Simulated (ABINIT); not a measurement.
## Geometry relaxation, with input and output: CuPd (part 2 of 2)

Continued. System: CuPd (2 atoms in the cell). Method: Kohn-Sham DFT of a periodic cell, PBEsol, PseudoDojo NC SR PBEsol v0.4.1 standard, no spin polarisation (ABINIT 10.8.3); cutoff 1251.72 eV, 7×7×7 k-mesh, fermi-dirac of 0.05 eV. The structure derives from an entry of the Crystallography Open Database.

Geometry of the input (Å; fractional positions):
```
2.9880  0.0000  0.0000
0.0000  2.9880  0.0000
0.0000  0.0000  2.9880
Pd 0.5000  0.5000  0.5000
Cu 0.0000  0.0000  0.0000
```

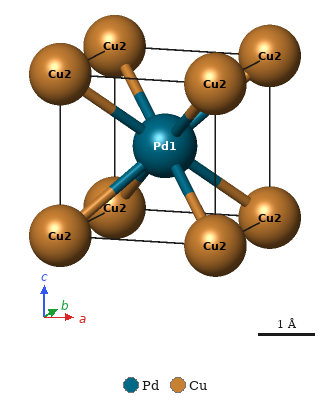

*The geometry at step 2 of the log (ball-and-stick view of the cell of the calculation, seen slightly off an axis; atoms are numbered from 1 in the order of the input).*

### Log, continued
```
 Cartesian coordinates (xcart) [bohr]
  2.80936223019176E+00  2.80936223019176E+00  2.80936223019176E+00
  0.00000000000000E+00  0.00000000000000E+00  0.00000000000000E+00
 Reduced coordinates (xred)
  5.00000000000000E-01  5.00000000000000E-01  5.00000000000000E-01
  0.00000000000000E+00  0.00000000000000E+00  0.00000000000000E+00
 Cartesian forces (fcart) [Ha/bohr]; max,rms= 0.00000E+00 0.00000E+00 (free atoms)
 -0.00000000000000E+00 -0.00000000000000E+00 -0.00000000000000E+00
 -0.00000000000000E+00 -0.00000000000000E+00 -0.00000000000000E+00
 Gradient of E wrt nuclear positions in reduced coordinates (gred)
  0.00000000000000E+00  0.00000000000000E+00  0.00000000000000E+00
  0.00000000000000E+00  0.00000000000000E+00  0.00000000000000E+00
 Scale of Primitive Cell (acell) [bohr]
  5.61872446038352E+00  5.61872446038352E+00  5.61872446038352E+00
 Real space primitive translations (rprimd) [bohr]
  5.61872446038352E+00  0.00000000000000E+00  0.00000000000000E+00
  0.00000000000000E+00  5.61872446038352E+00  0.00000000000000E+00
  0.00000000000000E+00  0.00000000000000E+00  5.61872446038352E+00
 Unitary Cell Volume (ucvol) [Bohr^3]=  1.77383493968779E+02
 Angles (23,13,12)= [degrees]
  9.00000000000000E+01  9.00000000000000E+01  9.00000000000000E+01
 Lengths [Bohr]
  5.61872446038352E+00  5.61872446038352E+00  5.61872446038352E+00
 Stress tensor in cartesian coordinates (strten) [Ha/bohr^3]
  8.22687340773648E-05  0.00000000000000E+00  0.00000000000000E+00
  0.00000000000000E+00  8.22687340773509E-05  0.00000000000000E+00
  0.00000000000000E+00  0.00000000000000E+00  8.22687340773162E-05
 Total energy (etotal) [Ha]= -3.24328287846548E+02

 Difference of energy with previous step (new-old):
           Absolute (Ha)=-3.27208E-04
           Relative     =-1.00888E-06

--- Iteration: ( 3/50) Internal Cycle: (1/1)
--------------------------------------------------------------------------------

---SELF-CONSISTENT-FIELD CONVERGENCE--------------------------------------------

--- !BeginCycle
iteration_state: {dtset: 1, itime: 3, icycle: 1, }
solver: {iscf: 7, nstep: 80, nline: 4, wfoptalg: 0, }
tolerances: {tolvrs: 1.00E-12, }
...

     iter   Etot(hartree)      deltaE(h)  residm     vres2
 ETOT  1  -324.26219124548    -3.243E+02 5.850E-04 3.286E+02
 ETOT  2  -323.55873441744     7.035E-01 1.313E-04 4.164E+03
 ETOT  3  -324.29307114896    -7.343E-01 6.309E-03 2.452E+02
 ETOT  4  -324.32527319843    -3.220E-02 1.888E-04 1.851E+01
 ETOT  5  -324.32827693819    -3.004E-03 2.371E-05 7.956E-01
 ETOT  6  -324.32838496842    -1.080E-04 9.745E-07 2.024E-02
 ETOT  7  -324.32838811085    -3.142E-06 2.555E-07 1.023E-04
 ETOT  8  -324.32838813478    -2.393E-08 2.315E-08 4.657E-06
 ETOT  9  -324.32838813537    -5.955E-10 1.526E-08 1.492E-07
 ETOT 10  -324.32838813540    -3.013E-11 1.546E-09 3.665E-10
 ETOT 11  -324.32838813541    -2.160E-12 5.255E-09 5.526E-13

 At SCF step   11       vres2   =  5.53E-13 < tolvrs=  1.00E-12 =>converged.

 Cartesian components of stress tensor (hartree/bohr^3)
  sigma(1 1)= -4.93856935E-06  sigma(3 2)=  0.00000000E+00
  sigma(2 2)= -4.93856935E-06  sigma(3 1)=  0.00000000E+00
  sigma(3 3)= -4.93856935E-06  sigma(2 1)=  0.00000000E+00

--- !ResultsGS
iteration_state: {dtset: 1, itime: 3, icycle: 1, }
comment   : Summary of ground state results
lattice_vectors:
- [  5.5915696,   0.0000000,   0.0000000, ]
- [  0.0000000,   5.5915696,   0.0000000, ]
- [  0.0000000,   0.0000000,   5.5915696, ]
lattice_lengths: [   5.59157,    5.59157,    5.59157, ]
lattice_angles: [ 90.000,  90.000,  90.000, ] # degrees, (23, 13, 12)
lattice_volume:   1.7482406E+02
convergence: {deltae: -2.160E-12, res2:  5.526E-13, residm:  5.255E-09, diffor: null, }
etotal    :  -3.24328388E+02
entropy   :   0.00000000E+00
fermie    :   4.15036314E-01
cartesian_stress_tensor: # hartree/bohr^3
- [ -4.93856935E-06,   0.00000000E+00,   0.00000000E+00, ]
- [  0.00000000E+00,  -4.93856935E-06,   0.00000000E+00, ]
- [  0.00000000E+00,   0.00000000E+00,  -4.93856935E-06, ]
pressure_GPa:   1.4530E-01
xred      :
- [  5.0000E-01,   5.0000E-01,   5.0000E-01, Pd]
- [  0.0000E+00,   0.0000E+00,   0.0000E+00, Cu]
cartesian_forces: # hartree/bohr
- [ -0.00000000E+00,  -0.00000000E+00,  -0.00000000E+00, ]
- [ -0.00000000E+00,  -0.00000000E+00,  -0.00000000E+00, ]
force_length_stats: {min:   0.00000000E+00, max:   0.00000000E+00, mean:   0.00000000E+00, }
...

 Integrated electronic density in atomic spheres:
 ------------------------------------------------
 Atom  Sphere_radius  Integrated_density
    1        2.00000         15.25588477
    2        2.00000         17.33991485

---OUTPUT-----------------------------------------------------------------------

 Cartesian coordinates (xcart) [bohr]
  2.79578478933094E+00  2.79578478933094E+00  2.79578478933093E+00
  0.00000000000000E+00  0.00000000000000E+00  0.00000000000000E+00
 Reduced coordinates (xred)
  5.00000000000000E-01  5.00000000000000E-01  5.00000000000000E-01
  0.00000000000000E+00  0.00000000000000E+00  0.00000000000000E+00
 Cartesian forces (fcart) [Ha/bohr]; max,rms= 0.00000E+00 0.00000E+00 (free atoms)
 -0.00000000000000E+00 -0.00000000000000E+00 -0.00000000000000E+00
 -0.00000000000000E+00 -0.00000000000000E+00 -0.00000000000000E+00
 Gradient of E wrt nuclear positions in reduced coordinates (gred)
  0.00000000000000E+00  0.00000000000000E+00  0.00000000000000E+00
  0.00000000000000E+00  0.00000000000000E+00  0.00000000000000E+00
 Scale of Primitive Cell (acell) [bohr]
  5.59156957866187E+00  5.59156957866187E+00  5.59156957866187E+00
 Real space primitive translations (rprimd) [bohr]
  5.59156957866187E+00  0.00000000000000E+00  0.00000000000000E+00
  0.00000000000000E+00  5.59156957866187E+00  0.00000000000000E+00
  0.00000000000000E+00  0.00000000000000E+00  5.59156957866187E+00
 Unitary Cell Volume (ucvol) [Bohr^3]=  1.74824059371008E+02
 Angles (23,13,12)= [degrees]
  9.00000000000000E+01  9.00000000000000E+01  9.00000000000000E+01
 Lengths [Bohr]
  5.59156957866187E+00  5.59156957866187E+00  5.59156957866187E+00
 Stress tensor in cartesian coordinates (strten) [Ha/bohr^3]
 -4.93856935247783E-06  0.00000000000000E+00  0.00000000000000E+00
  0.00000000000000E+00 -4.93856935243620E-06  0.00000000000000E+00
  0.00000000000000E+00  0.00000000000000E+00 -4.93856935242232E-06
 Total energy (etotal) [Ha]= -3.24328388135406E+02

 Difference of energy with previous step (new-old):
           Absolute (Ha)=-1.00289E-04
           Relative     =-3.09220E-07

--- Iteration: ( 4/50) Internal Cycle: (1/1)
--------------------------------------------------------------------------------

---SELF-CONSISTENT-FIELD CONVERGENCE--------------------------------------------

--- !BeginCycle
iteration_state: {dtset: 1, itime: 4, icycle: 1, }
solver: {iscf: 7, nstep: 80, nline: 4, wfoptalg: 0, }
tolerances: {tolvrs: 1.00E-12, }
...

     iter   Etot(hartree)      deltaE(h)  residm     vres2
 ETOT  1  -324.32804333194    -3.243E+02 1.280E-08 1.584E+00
 ETOT  2  -324.32554403613     2.499E-03 1.432E-07 1.468E+01
 ETOT  3  -324.32833543720    -2.791E-03 3.122E-05 3.225E-01
 ETOT  4  -324.32838793357    -5.250E-05 4.616E-07 2.181E-03
 ETOT  5  -324.32838849121    -5.576E-07 8.390E-09 7.744E-06
 ETOT  6  -324.32838849280    -1.582E-09 9.480E-10 2.142E-07
 ETOT  7  -324.32838849283    -3.752E-11 1.282E-10 4.595E-10
 ETOT  8  -324.32838849281     1.887E-11 2.331E-10 6.036E-11
 ETOT  9  -324.32838849282    -8.072E-12 6.368E-11 3.069E-13

 At SCF step    9       vres2   =  3.07E-13 < tolvrs=  1.00E-12 =>converged.

 Cartesian components of stress tensor (hartree/bohr^3)
  sigma(1 1)=  1.00778666E-07  sigma(3 2)=  0.00000000E+00
  sigma(2 2)=  1.00778666E-07  sigma(3 1)=  0.00000000E+00
  sigma(3 3)=  1.00778666E-07  sigma(2 1)=  0.00000000E+00

--- !ResultsGS
iteration_state: {dtset: 1, itime: 4, icycle: 1, }
comment   : Summary of ground state results
lattice_vectors:
- [  5.5930864,   0.0000000,   0.0000000, ]
- [  0.0000000,   5.5930864,   0.0000000, ]
- [  0.0000000,   0.0000000,   5.5930864, ]
lattice_lengths: [   5.59309,    5.59309,    5.59309, ]
lattice_angles: [ 90.000,  90.000,  90.000, ] # degrees, (23, 13, 12)
lattice_volume:   1.7496637E+02
convergence: {deltae: -8.072E-12, res2:  3.069E-13, residm:  6.368E-11, diffor: null, }
etotal    :  -3.24328388E+02
entropy   :   0.00000000E+00
fermie    :   4.14528216E-01
cartesian_stress_tensor: # hartree/bohr^3
- [  1.00778666E-07,   0.00000000E+00,   0.00000000E+00, ]
- [  0.00000000E+00,   1.00778666E-07,   0.00000000E+00, ]
- [  0.00000000E+00,   0.00000000E+00,   1.00778666E-07, ]
pressure_GPa:  -2.9650E-03
xred      :
- [  5.0000E-01,   5.0000E-01,   5.0000E-01, Pd]
- [  0.0000E+00,   0.0000E+00,   0.0000E+00, Cu]
cartesian_forces: # hartree/bohr
- [ -0.00000000E+00,  -0.00000000E+00,  -0.00000000E+00, ]
- [ -0.00000000E+00,  -0.00000000E+00,  -0.00000000E+00, ]
force_length_stats: {min:   0.00000000E+00, max:   0.00000000E+00, mean:   0.00000000E+00, }
...

 Integrated electronic density in atomic spheres:
 ------------------------------------------------
 Atom  Sphere_radius  Integrated_density
    1        2.00000         15.25772838
    2        2.00000         17.34069723

---OUTPUT-----------------------------------------------------------------------

 Cartesian coordinates (xcart) [bohr]
  2.79654320836595E+00  2.79654320836595E+00  2.79654320836595E+00
  0.00000000000000E+00  0.00000000000000E+00  0.00000000000000E+00
 Reduced coordinates (xred)
  5.00000000000000E-01  5.00000000000000E-01  5.00000000000000E-01
  0.00000000000000E+00  0.00000000000000E+00  0.00000000000000E+00
 Cartesian forces (fcart) [Ha/bohr]; max,rms= 0.00000E+00 0.00000E+00 (free atoms)
 -0.00000000000000E+00 -0.00000000000000E+00 -0.00000000000000E+00
 -0.00000000000000E+00 -0.00000000000000E+00 -0.00000000000000E+00
 Gradient of E wrt nuclear positions in reduced coordinates (gred)
  0.00000000000000E+00  0.00000000000000E+00  0.00000000000000E+00
  0.00000000000000E+00  0.00000000000000E+00  0.00000000000000E+00
 Scale of Primitive Cell (acell) [bohr]
  5.59308641673190E+00  5.59308641673190E+00  5.59308641673190E+00
 Real space primitive translations (rprimd) [bohr]
  5.59308641673190E+00  0.00000000000000E+00  0.00000000000000E+00
  0.00000000000000E+00  5.59308641673190E+00  0.00000000000000E+00
  0.00000000000000E+00  0.00000000000000E+00  5.59308641673190E+00
 Unitary Cell Volume (ucvol) [Bohr^3]=  1.74966372755929E+02
 Angles (23,13,12)= [degrees]
  9.00000000000000E+01  9.00000000000000E+01  9.00000000000000E+01
 Lengths [Bohr]
  5.59308641673190E+00  5.59308641673190E+00  5.59308641673190E+00
 Stress tensor in cartesian coordinates (strten) [Ha/bohr^3]
  1.00778665836077E-07  0.00000000000000E+00  0.00000000000000E+00
  0.00000000000000E+00  1.00778665849954E-07  0.00000000000000E+00
  0.00000000000000E+00  0.00000000000000E+00  1.00778665960977E-07
 Total energy (etotal) [Ha]= -3.24328388492822E+02

 Difference of energy with previous step (new-old):
           Absolute (Ha)=-3.57416E-07
           Relative     =-1.10202E-09

 At Broyd/MD step   4, gradients are converged :
  max grad (force/stress) = 1.0078E-05 < tolmxf= 2.0000E-05 ha/bohr (free atoms)

================================================================================

 ----iterations are completed or convergence reached----

 Mean square residual over all n,k,spin=   14.758E-14; max=  63.683E-12
 reduced coordinates (array xred) for    2 atoms
       0.500000000000      0.500000000000      0.500000000000
       0.000000000000      0.000000000000      0.000000000000
 rms dE/dt=  0.0000E+00; max dE/dt=  0.0000E+00; dE/dt below (all hartree)
    1       0.000000000000      0.000000000000      0.000000000000
    2       0.000000000000      0.000000000000      0.000000000000

 cartesian coordinates (angstrom) at end:
    1      1.47986693416886     1.47986693416886     1.47986693416886
    2      0.00000000000000     0.00000000000000     0.00000000000000

 cartesian forces (hartree/bohr) at end:
    1     -0.00000000000000    -0.00000000000000    -0.00000000000000
    2     -0.00000000000000    -0.00000000000000    -0.00000000000000
 frms,max,avg= 0.0000000E+00 0.0000000E+00   0.000E+00  0.000E+00  0.000E+00 h/b

 cartesian forces (eV/Angstrom) at end:
    1     -0.00000000000000    -0.00000000000000    -0.00000000000000
    2     -0.00000000000000    -0.00000000000000    -0.00000000000000
 frms,max,avg= 0.0000000E+00 0.0000000E+00   0.000E+00  0.000E+00  0.000E+00 e/A
 length scales=  5.593086416732  5.593086416732  5.593086416732 bohr
              =  2.959733868338  2.959733868338  2.959733868338 angstroms
 Fermi (or HOMO) energy (hartree) =   0.41453   Average Vxc (hartree)=  -0.51255
 Eigenvalues (hartree) for nkpt=  20  k points:
 kpt#   1, nband= 23, wtk=  0.00292, kpt=  0.0000  0.0000  0.0000 (reduced coord)
  -3.68153   -2.66357   -2.12192   -2.12192   -2.12192   -1.40381   -1.40381   -1.40381
   0.11975    0.24246    0.24246    0.32309    0.32309    0.32309    0.37521    0.37521
   0.41176    0.41176    0.41176    0.74713    0.74713    0.74713    1.01302
      occupation numbers for kpt#   1
   2.00000    2.00000    2.00000    2.00000    2.00000    2.00000    2.00000    2.00000
   2.00000    2.00000    2.00000    2.00000    2.00000    2.00000    2.00000    2.00000
   1.63693    1.63693    1.63693    0.00000    0.00000    0.00000    0.00000
 prteigrs : prtvol=0 or 1, do not print more k-points.

--- !EnergyTerms
iteration_state     : {dtset: 1, itime: 4, icycle: 1, }
comment             : Components of total free energy in Hartree
kinetic             :  1.32509967183771E+02
hartree             :  8.25446975743117E+01
xc                  : -4.36226527555014E+01
Ewald energy        : -2.22781554875349E+02
psp_core            :  1.01098141798930E+01
local_psp           : -2.50741252113036E+02
non_local_psp       : -3.23467477610088E+01
internal            : -3.24327728566920E+02
'-kT*entropy'       : -6.59925902551204E-04
total_energy        : -3.24328388492822E+02
total_energy_eV     : -8.82542504981477E+03
band_energy         : -2.69730573343725E+01
...

 Cartesian components of stress tensor (hartree/bohr^3)
  sigma(1 1)=  1.00778666E-07  sigma(3 2)=  0.00000000E+00
  sigma(2 2)=  1.00778666E-07  sigma(3 1)=  0.00000000E+00
  sigma(3 3)=  1.00778666E-07  sigma(2 1)=  0.00000000E+00

-Cartesian components of stress tensor (GPa)         [Pressure= -2.9650E-03 GPa]
- sigma(1 1)=  2.96501072E-03  sigma(3 2)=  0.00000000E+00
- sigma(2 2)=  2.96501072E-03  sigma(3 1)=  0.00000000E+00
- sigma(3 3)=  2.96501072E-03  sigma(2 1)=  0.00000000E+00

== END DATASET(S) ==============================================================
================================================================================

 -outvars: echo values of variables after computation  --------
            acell      5.5930864167E+00  5.5930864167E+00  5.5930864167E+00 Bohr
           etotal     -3.2432838849E+02
            fcart     -0.0000000000E+00 -0.0000000000E+00 -0.0000000000E+00
                      -0.0000000000E+00 -0.0000000000E+00 -0.0000000000E+00
           strten      1.0077866584E-07  1.0077866585E-07  1.0077866596E-07
                       0.0000000000E+00  0.0000000000E+00  0.0000000000E+00
           xangst      1.4798669342E+00  1.4798669342E+00  1.4798669342E+00
                       0.0000000000E+00  0.0000000000E+00  0.0000000000E+00
             xred      5.0000000000E-01  5.0000000000E-01  5.0000000000E-01
                       0.0000000000E+00  0.0000000000E+00  0.0000000000E+00
 Calculation completed.
```

### Trajectory as extended XYZ (Å, eV, eV/Å), 4 frames, from step=0 to step=3
```
2
Lattice="2.9880 0.0000 0.0000 0.0000 2.9880 0.0000 0.0000 0.0000 2.9880" Properties=species:S:1:pos:R:3:forces:R:3 step=0 energy=-8825.41341
Pd    1.4940    1.4940    1.4940    0.0000   0.0000   0.0000
Cu    0.0000    0.0000    0.0000    0.0000   0.0000   0.0000
2
Lattice="2.9733 0.0000 0.0000 0.0000 2.9733 0.0000 0.0000 0.0000 2.9733" Properties=species:S:1:pos:R:3:forces:R:3 step=1 energy=-8825.42231
Pd    1.4867    1.4867    1.4867    0.0000   0.0000   0.0000
Cu    0.0000    0.0000    0.0000    0.0000   0.0000   0.0000
2
Lattice="2.9589 0.0000 0.0000 0.0000 2.9589 0.0000 0.0000 0.0000 2.9589" Properties=species:S:1:pos:R:3:forces:R:3 step=2 energy=-8825.42504
Pd    1.4795    1.4795    1.4795    0.0000   0.0000   0.0000
Cu    0.0000    0.0000    0.0000    0.0000   0.0000   0.0000
2
Lattice="2.9597 0.0000 0.0000 0.0000 2.9597 0.0000 0.0000 0.0000 2.9597" Properties=species:S:1:pos:R:3:forces:R:3 step=3 energy=-8825.42505
Pd    1.4799    1.4799    1.4799    0.0000   0.0000   0.0000
Cu    0.0000    0.0000    0.0000    0.0000   0.0000   0.0000
```

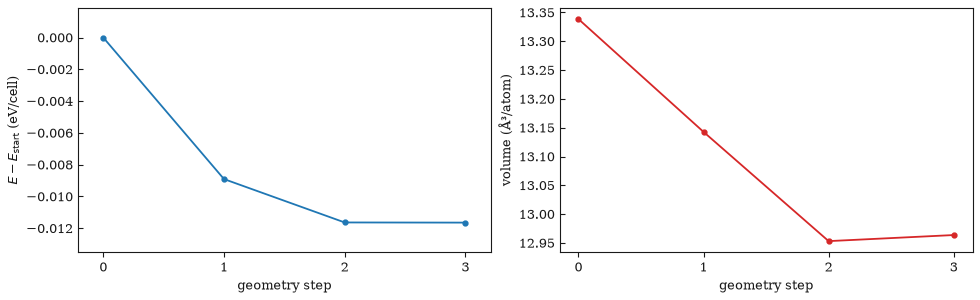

*Progress of the relaxation, step by step (steps are counted from 0).*

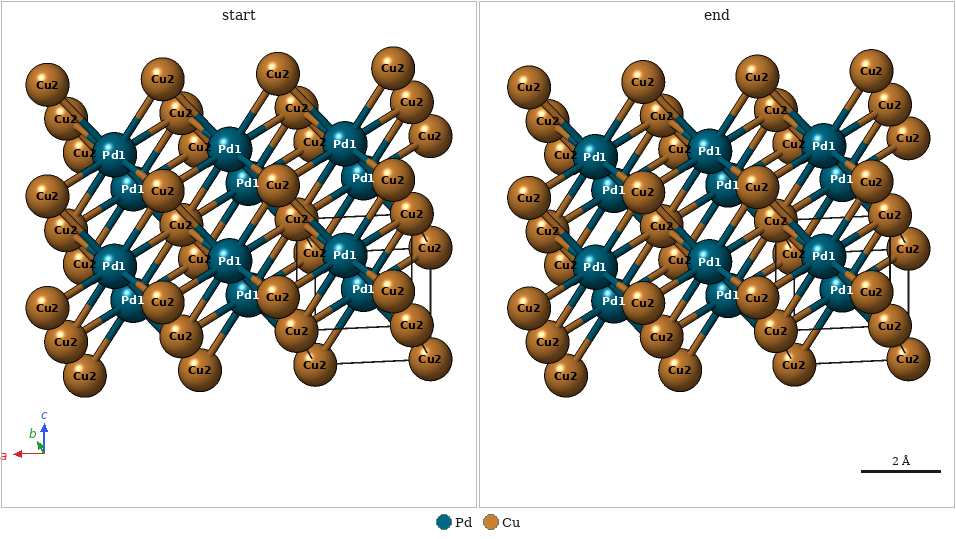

*Before (left) and after (right) the relaxation, at one scale (ball-and-stick view of the cell of the calculation, repeated 3 × 2 × 2, seen at an oblique angle).*

After 3 geometry steps the energy has fallen by 11.6 meV per cell of the calculation. All forces vanish by symmetry, so only the cell relaxes. No atom moves by more than 0.005 Å relative to the cell. The volume changes by −2.8 %, with a = b = c 2.988 → 2.960 Å (−0.9 %). Among the contacts that change: Pd1–Cu2 2.588 → 2.563 Å. The space group stays Pm-3m (No. 221). (Atoms are counted from 1 in the order of the input.)

### Summary

- outcome: converged
- space group (tolerance 0.01 Å): Pm-3m (221)
- electrons treated: 37
- free energy: −8825.4250 eV
- Fermi energy: 11.280 eV
- gap on the k-point mesh: none (metallic)
- pressure: 0.00 GPa
- final volume: 25.93 Å³
- largest force (length of the vector) at the end: under 0.001 eV/Å
- final cell: a = 2.960 Å, b = 2.960 Å, c = 2.960 Å, α = 90.00°, β = 90.00°, γ = 90.00°

Hardware used: 4 MPI ranks of Intel Xeon Platinum 8259CL (Skylake/Cascade Lake). The host was shared with other jobs.
